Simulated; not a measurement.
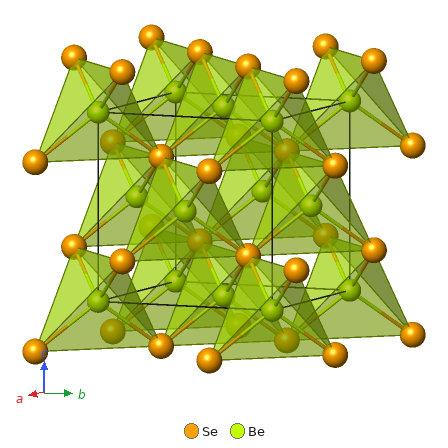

System: BeSe, space group F-43m (No. 216). The picture shows the conventional cell.

Structure:
```
CELL_PARAMETERS angstrom
0.00000 2.53500 2.53500
2.53500 0.00000 2.53500
2.53500 2.53500 0.00000
ATOMIC_POSITIONS crystal
Se 0.75000 0.75000 0.75000
Be 0.00000 0.00000 0.00000
```

Method: all-electron LAPW DFT, no spin polarisation; energies at scaled volumes of the given cell, shape and fractions fixed, counted from the fit's minimum, third-order Birch-Murnaghan fit. Level: LDA.

- k mesh: 9×9×9
- occupations: Fermi–Dirac
- smearing width: 0.05 eV
- potentials: all electron LAPW, scalar relativistic
- program settings: basis error eV/atom 0.001

Predict the energy and pressure against volume. The volume takes the values 15.31, 15.64, 15.96, 16.29, 16.62, 16.94, 17.27 Å³/atom.

A third-order Birch–Murnaghan fit gives V0 = 16.40 Å³/atom, B0 = 83.9 GPa and B′ = 3.9. The energy is 21.09 meV/atom at volume 15.31 Å³/atom and 11.06 meV/atom at 17.27 Å³/atom; the lowest computed point is at volume 16.29 Å³/atom (0.20 meV/atom). The pressure falls from 6.58 GPa at volume 15.31 Å³/atom to −3.91 GPa at 17.27 Å³/atom, and changes sign near 16.41 Å³/atom.

```
volume (Å³/atom)  energy (meV/atom)  pressure (GPa)
           15.31              21.09            6.58
           15.64               9.99            4.38
           15.96               3.16            2.39
           16.29               0.20            0.58
           16.62               0.73           -1.06
           16.94               4.45           -2.56
           17.27              11.06           -3.91
```

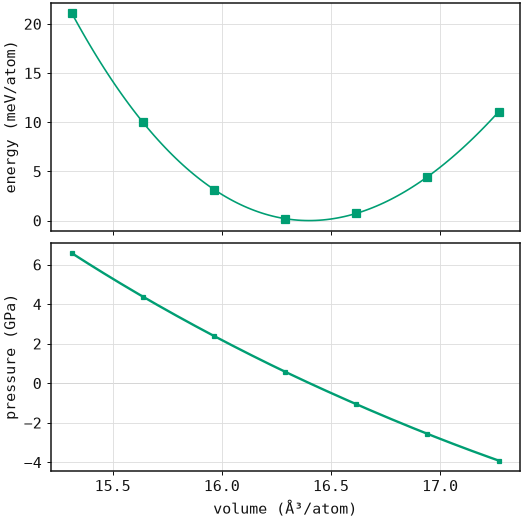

Timing: a run of the LDA equation of state behind this (2 atoms in its input) took 48 s of wall time on one thread of Arm Neoverse V1. The host was shared, and the program was a development build.
